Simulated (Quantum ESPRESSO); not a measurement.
Relaxation of cell and atoms, with input and output: WSi2 (part 3 of 3)

Continued. System: WSi2 (I4/mmm, 3 atoms in the cell). Method: Kohn-Sham DFT of a periodic cell, PBEsol, GBRV 1.5 PBEsol, no spin polarisation (Quantum ESPRESSO 7.5); cutoff 761.92 eV, 12×12×12 k-mesh, fermi-dirac of 0.05 eV. The structure derives from an entry of the Crystallography Open Database.

Geometry of the input (Å; fractional positions):
```
-1.6069  1.6069  3.9150
1.6069  -1.6069  3.9150
1.6069  1.6069  -3.9150
W  0.0000  0.0000  0.0000
Si 0.6653  0.6653  -0.0000
Si 0.3347  0.3347  0.0000
```

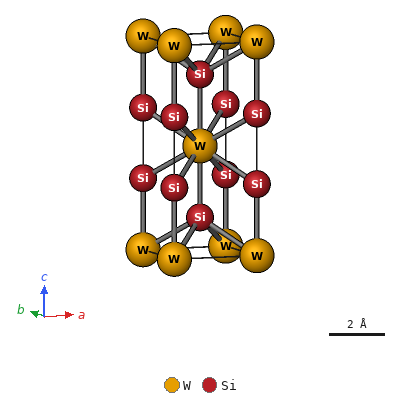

Fig. 1: The input geometry (ball-and-stick view of the cell 2 times as large as that of the calculation, set on its symmetry axes, seen slightly off an axis). An atom can appear more than once, as a periodic image.

Output, continued
```
     total energy              =    -178.26495253 Ry
     estimated scf accuracy    <          1.8E-09 Ry

     iteration #  3     ecut=    56.00 Ry     beta= 0.50
     Davidson diagonalization with overlap
     ethr =  8.10E-12,  avg # of iterations =  2.0

     negative rho (up, down):  6.694E-02 0.000E+00

     total energy              =    -178.26495253 Ry
     estimated scf accuracy    <          2.2E-10 Ry

     iteration #  4     ecut=    56.00 Ry     beta= 0.50
     Davidson diagonalization with overlap
     ethr =  1.00E-12,  avg # of iterations =  1.4

     negative rho (up, down):  6.694E-02 0.000E+00

     total energy              =    -178.26495253 Ry
     estimated scf accuracy    <          8.4E-12 Ry

     iteration #  5     ecut=    56.00 Ry     beta= 0.50
     Davidson diagonalization with overlap
     ethr =  1.00E-13,  avg # of iterations =  2.3

     negative rho (up, down):  6.694E-02 0.000E+00

     End of self-consistent calculation

     Number of k-points >= 100: set verbosity='high' to print the bands.

     the Fermi energy is    16.8225 ev

!    total energy              =    -178.26495253 Ry
     estimated scf accuracy    <          3.2E-13 Ry
     smearing contrib. (-TS)   =      -0.00013650 Ry
     internal energy E=F+TS    =    -178.26481603 Ry

     The total energy is F=E-TS. E is the sum of the following terms:
     one-electron contribution =     -29.68404368 Ry
     hartree contribution      =      27.03273162 Ry
     xc contribution           =     -49.97111552 Ry
     ewald contribution        =    -125.64238844 Ry

     convergence has been achieved in   5 iterations

     negative rho (up, down):  6.694E-02 0.000E+00

     Forces acting on atoms (cartesian axes, Ry/au):

     atom    1 type  1   force =     0.00000000    0.00000000   -0.00000000
     atom    2 type  2   force =    -0.00000000   -0.00000000   -0.00000067
     atom    3 type  2   force =    -0.00000000   -0.00000000    0.00000067

     Total force =     0.000001     Total SCF correction =     0.000000
     SCF correction compared to forces is large: reduce conv_thr to get better values

     Computing stress (Cartesian axis) and pressure

     negative rho (up, down):  6.694E-02 0.000E+00
          total   stress  (Ry/bohr**3)                   (kbar)     P=       -0.01
   0.00000014  -0.00000000   0.00000000            0.02       -0.00        0.00
   0.00000000   0.00000014   0.00000000            0.00        0.02        0.00
   0.00000000   0.00000000  -0.00000039            0.00        0.00       -0.06

     Energy error            =      2.5E-08 Ry
     Gradient error          =      6.7E-07 Ry/Bohr
     Cell gradient error     =      5.8E-02 kbar

     bfgs converged in   6 scf cycles and   5 bfgs steps
     (criteria: energy <  1.0E-05 Ry, force <  4.0E-04 Ry/Bohr, cell <  3.0E-01 kbar)

     End of BFGS Geometry Optimization

     Final enthalpy           =    -178.2649525287 Ry

     File ./tmp/pwscf.bfgs deleted, as requested
Begin final coordinates
     new unit-cell volume =    270.51787 a.u.^3 (    40.08661 Ang^3 )
     density =      9.94212 g/cm^3

CELL_PARAMETERS (angstrom)
  -1.601250338   1.601250338   3.908597006
   1.601250338  -1.601250338   3.908597006
   1.601250338   1.601250338  -3.908597006

ATOMIC_POSITIONS (angstrom)
W                0.0000000000        0.0000000000       -0.0000000000
Si               0.0000000000        0.0000000000        5.2031113327
Si              -0.0000000000       -0.0000000000        2.6140826799
End final coordinates

     Final scf calculation at the relaxed structure.
     The G-vectors are recalculated for the final unit cell
     Results may differ from those at the preceding step.

     G-vector sticks info
     --------------------
     sticks:   dense  smooth     PW     G-vecs:    dense   smooth      PW
     Sum        2241    1135    421                43361    15391    3413

     Using Slab Decomposition

     bravais-lattice index     =            0
     lattice parameter (alat)  =       8.5542  a.u.
     unit-cell volume          =     270.5179 (a.u.)^3
     number of atoms/cell      =            3
     number of atomic types    =            2
     number of electrons       =        22.00
     number of Kohn-Sham states=           18
     kinetic-energy cutoff     =      56.0000  Ry
     charge density cutoff     =     448.0000  Ry
     scf convergence threshold =      6.0E-12
     mixing beta               =       0.5000
     number of iterations used =            8  plain     mixing
     press convergence thresh. =      3.0E-01
     Exchange-correlation= SLA  PW   PSX  PSC
                           (   1   4  10   8   0   0   0)

     celldm(1)=   8.554239  celldm(2)=   0.000000  celldm(3)=   0.000000
     celldm(4)=   0.000000  celldm(5)=   0.000000  celldm(6)=   0.000000

     crystal axes: (cart. coord. in units of alat)
               a(1) = (  -0.353734   0.353734   0.863452 )
               a(2) = (   0.353734  -0.353734   0.863452 )
               a(3) = (   0.353734   0.353734  -0.863452 )

     reciprocal axes: (cart. coord. in units 2 pi/alat)
               b(1) = ( -0.000000  1.413492  0.579071 )
               b(2) = (  1.413492 -0.000000  0.579071 )
               b(3) = (  1.413492  1.413492  0.000000 )

     PseudoPot. # 1 for W  read from file:
     w_pbesol_v1.2.uspp.F.UPF
     Pseudo is Ultrasoft + core correction, Zval = 14.0
     Generated by new atomic code, or converted to UPF format
     Using radial grid of  923 points,  8 beta functions with:
                l(1) =   0
                l(2) =   0
                l(3) =   0
                l(4) =   1
                l(5) =   1
                l(6) =   2
                l(7) =   2
                l(8) =   3
     Q(r) pseudized with  6 coefficients,  rinner =    1.350   1.350   1.350
                                                       1.350   1.350   1.350
                                                       1.350

     PseudoPot. # 2 for Si read from file:
     si_pbesol_v1.uspp.F.UPF
     Pseudo is Ultrasoft + core correction, Zval =  4.0
     Generated by new atomic code, or converted to UPF format
     Using radial grid of  899 points,  6 beta functions with:
                l(1) =   0
                l(2) =   0
                l(3) =   1
                l(4) =   1
                l(5) =   2
                l(6) =   2
     Q(r) pseudized with  8 coefficients,  rinner =    0.900   0.900   0.900
                                                       0.900   0.900

     atomic species   valence    mass     pseudopotential
     W                14.00   183.84000     W ( 1.00)
     Si                4.00    28.08500     Si( 1.00)

     16 Sym. Ops., with inversion, found

   Cartesian axes

     site n.     atom                  positions (alat units)
         1        W      tau(   1) = (   0.0000000   0.0000000  -0.0000000  )
         2        Si     tau(   2) = (   0.0000000   0.0000000   1.1494249  )
         3        Si     tau(   3) = (  -0.0000000  -0.0000000   0.5774798  )

     number of k points=   163  Fermi-Dirac smearing, width (Ry)=  0.0037

     Number of k-points >= 100: set verbosity='high' to print them.

     Dense  grid:    43361 G-vectors     FFT dimensions: (  60,  60,  60)

     Smooth grid:    15391 G-vectors     FFT dimensions: (  45,  45,  45)

     Initial potential from superposition of free atoms

     starting charge      21.8984, renormalised to      22.0000

     negative rho (up, down):  6.140E-02 0.000E+00
     Starting wfcs are   21 randomized atomic wfcs

     Self-consistent Calculation

     iteration #  1     ecut=    56.00 Ry     beta= 0.50
     Davidson diagonalization with overlap
     c_bands:  1 eigenvalues not converged
     c_bands:  1 eigenvalues not converged
     ethr =  1.00E-06,  avg # of iterations = 15.1

     negative rho (up, down):  6.412E-02 0.000E+00

     total energy              =    -178.26172151 Ry
     estimated scf accuracy    <       0.04707272 Ry

     iteration #  2     ecut=    56.00 Ry     beta= 0.50
     Davidson diagonalization with overlap
     ethr =  2.14E-04,  avg # of iterations =  1.9

     negative rho (up, down):  6.599E-02 0.000E+00

     total energy              =    -178.26297516 Ry
     estimated scf accuracy    <       0.01072693 Ry

     iteration #  3     ecut=    56.00 Ry     beta= 0.50
     Davidson diagonalization with overlap
     ethr =  4.88E-05,  avg # of iterations =  2.0

     negative rho (up, down):  6.690E-02 0.000E+00

     total energy              =    -178.26428873 Ry
     estimated scf accuracy    <       0.00446922 Ry

     iteration #  4     ecut=    56.00 Ry     beta= 0.50
     Davidson diagonalization with overlap
     ethr =  2.03E-05,  avg # of iterations =  1.7

     negative rho (up, down):  6.715E-02 0.000E+00

     total energy              =    -178.26494123 Ry
     estimated scf accuracy    <       0.00007925 Ry

     iteration #  5     ecut=    56.00 Ry     beta= 0.50
     Davidson diagonalization with overlap
     ethr =  3.60E-07,  avg # of iterations =  3.2

     negative rho (up, down):  6.700E-02 0.000E+00

     total energy              =    -178.26494936 Ry
     estimated scf accuracy    <       0.00000751 Ry

     iteration #  6     ecut=    56.00 Ry     beta= 0.50
     Davidson diagonalization with overlap
     ethr =  3.41E-08,  avg # of iterations =  2.0

     negative rho (up, down):  6.696E-02 0.000E+00

     total energy              =    -178.26495020 Ry
     estimated scf accuracy    <       0.00000015 Ry

     iteration #  7     ecut=    56.00 Ry     beta= 0.50
     Davidson diagonalization with overlap
     ethr =  7.04E-10,  avg # of iterations =  4.0

     negative rho (up, down):  6.694E-02 0.000E+00

     total energy              =    -178.26495026 Ry
     estimated scf accuracy    <          9.0E-09 Ry

     iteration #  8     ecut=    56.00 Ry     beta= 0.50
     Davidson diagonalization with overlap
     ethr =  4.07E-11,  avg # of iterations =  3.3

     negative rho (up, down):  6.694E-02 0.000E+00

     total energy              =    -178.26495027 Ry
     estimated scf accuracy    <          7.1E-10 Ry

     iteration #  9     ecut=    56.00 Ry     beta= 0.50
     Davidson diagonalization with overlap
     ethr =  3.24E-12,  avg # of iterations =  2.9

     negative rho (up, down):  6.694E-02 0.000E+00

     total energy              =    -178.26495027 Ry
     estimated scf accuracy    <          7.2E-12 Ry

     iteration # 10     ecut=    56.00 Ry     beta= 0.50
     Davidson diagonalization with overlap
     ethr =  1.00E-13,  avg # of iterations =  2.8

     negative rho (up, down):  6.694E-02 0.000E+00

     End of self-consistent calculation

     Number of k-points >= 100: set verbosity='high' to print the bands.

     the Fermi energy is    16.8225 ev

!    total energy              =    -178.26495027 Ry
     estimated scf accuracy    <          3.2E-13 Ry
     smearing contrib. (-TS)   =      -0.00013650 Ry
     internal energy E=F+TS    =    -178.26481376 Ry

     The total energy is F=E-TS. E is the sum of the following terms:
     one-electron contribution =     -29.68403663 Ry
     hartree contribution      =      27.03272773 Ry
     xc contribution           =     -49.97111642 Ry
     ewald contribution        =    -125.64238844 Ry

     convergence has been achieved in  10 iterations

     negative rho (up, down):  6.694E-02 0.000E+00

     Forces acting on atoms (cartesian axes, Ry/au):

     atom    1 type  1   force =     0.00000000    0.00000000   -0.00000000
     atom    2 type  2   force =    -0.00000000   -0.00000000   -0.00000089
     atom    3 type  2   force =    -0.00000000   -0.00000000    0.00000089

     Total force =     0.000001     Total SCF correction =     0.000000
     SCF correction compared to forces is large: reduce conv_thr to get better values

     Computing stress (Cartesian axis) and pressure

     negative rho (up, down):  6.694E-02 0.000E+00
          total   stress  (Ry/bohr**3)                   (kbar)     P=       -0.04
  -0.00000008   0.00000000  -0.00000000           -0.01        0.00       -0.00
   0.00000000  -0.00000008   0.00000000            0.00       -0.01        0.00
  -0.00000000  -0.00000000  -0.00000058           -0.00       -0.00       -0.09

=------------------------------------------------------------------------------=
   JOB DONE.
=------------------------------------------------------------------------------=
```

Summary

```csv
quantity,value
outcome,converged
space group (tolerance 0.01 Å),I4/mmm (139)
electrons treated,22
free energy,−2425.4182 eV
Fermi energy,16.823 eV
gap on the k-point mesh,none (metallic)
pressure,0.00 GPa
final volume,40.09 Å³
largest force (length of the vector) at the end,under 0.001 eV/Å
final cell,"a = 4.517 Å, b = 4.517 Å, c = 4.517 Å, α = 138.48°, β = 138.48°, γ = 60.17°"
hardware,"2 threads of Arm Neoverse V1, 24 GiB of memory available, shared host"
wall time,9.7 min (CPU time 19 min)
peak memory,0.5 GiB
```

Notes

Notes on the run: SCF correction compared to forces is large; negative rho. Spin–orbit coupling is left out, which matters for W.
